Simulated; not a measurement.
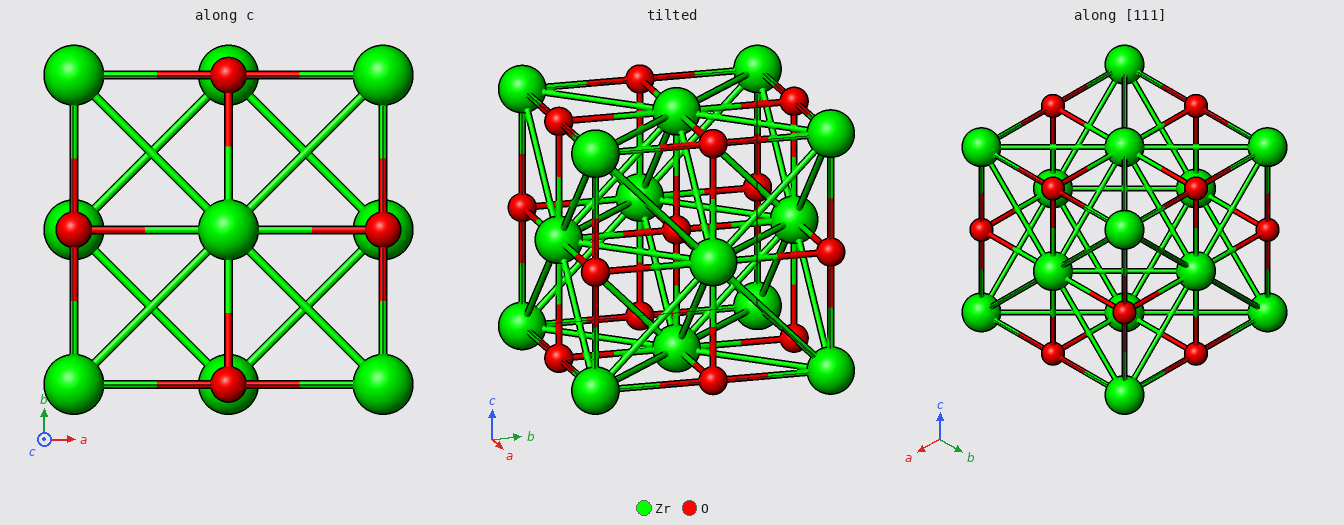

The image is a ball-and-stick drawing of a crystal, viewed along the c axis, slightly off an axis and along [111]. Thin lines show the conventional unit cell, with boundary atoms drawn in all their periodic places. Cell: a = 4.443 Å, b = 4.443 Å, c = 4.443 Å, α = 90.00°, β = 90.00°, γ = 90.00°.

The structure is one of ZrO. The structure has Fm-3m (No. 225) symmetry and a face-centred cubic lattice. Type of structure: rock salt (NaCl type). Counting shared atoms by their share gives 4 Zr, 4 O, or 8 atoms. Each Zr atom is coordinated by twelve Zr and six O (about 3.1 Å to Zr, 2.2 Å to O). Each O atom is coordinated by six Zr in an octahedral arrangement at about 2.2 Å. The bonds build a three-dimensional framework.

The structure comes from a structure as deposited in the Crystallography Open Database. The cell was then strained or its atoms displaced on purpose. The program was used for an electronic-structure calculation on it.

At this level of theory the cell isn't at rest (compressed, at 25 GPa), so its distances can differ from those at equilibrium, the more so the softer the solid.

Timing: the PBE single point behind this (2 atoms in its input) took 9.8 s of wall time on one thread (processor not recorded). Command: `dft run input.yaml --threads 1 --pin off --max-ram 1331MiB --backend cpu --events-out ev --progress --plain --runs-dir out`. The program was a development build.
